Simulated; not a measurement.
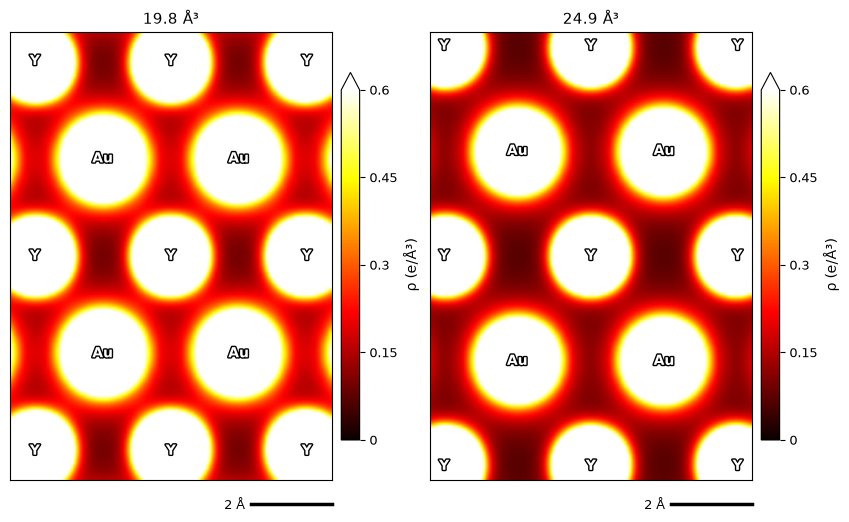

YAu. The valence charge density (pseudo) of cells scaled evenly to different volumes (given per atom above each panel), on the (101) plane of each (indices in the axes of the cell below), at one length scale and on one colour scale.

Method: DFT PBEsol, scalar-relativistic, plane waves, PAW.

The largest cell:

```
CELL_PARAMETERS angstrom
3.64798 0.00000 0.00000
0.00000 3.64798 0.00000
0.00000 0.00000 3.73695
ATOMIC_POSITIONS crystal
Y 0.50000 0.50000 0.50000
Au 0.00000 0.00000 0.00000
```

| volume (Å³/atom) | Y–Au contact in the plane (Å) | ρ at its midpoint (e/Å³) | pressure (GPa) | 
| --- | --- | --- | --- |
| 19.83 | 2.954 | 0.245 | 15.0 | 
| 21.43 | 3.031 | ? | ? | 
| 24.87 | 3.185 | 0.170 | −8.0 | 

Q: Estimate the missing row, and compare with the calculation.

A: Over the known rows ln ρ falls by 1.58 per Å of Y–Au distance (the line through the two), which gives 0.217 e/Å³ at 3.031 Å; the calculation gives 0.217 e/Å³. For the pressure, a straight line in volume between the neighbouring rows gives 7.7 GPa; the calculation gives 4.6, lower because pressure rises ever faster on compression.

Timing: 3 timed runs behind this (PBEsol single point; inputs of 2 atoms) took 10 to 15 s of wall time each, on one thread of Arm Neoverse V2. Launch command: `dft run input.yaml --threads 1 --pin off --max-ram 2560MiB --backend cpu --events-out ev --progress --plain --runs-dir out`. The hosts were shared, so the times are rough. The program was a development build.
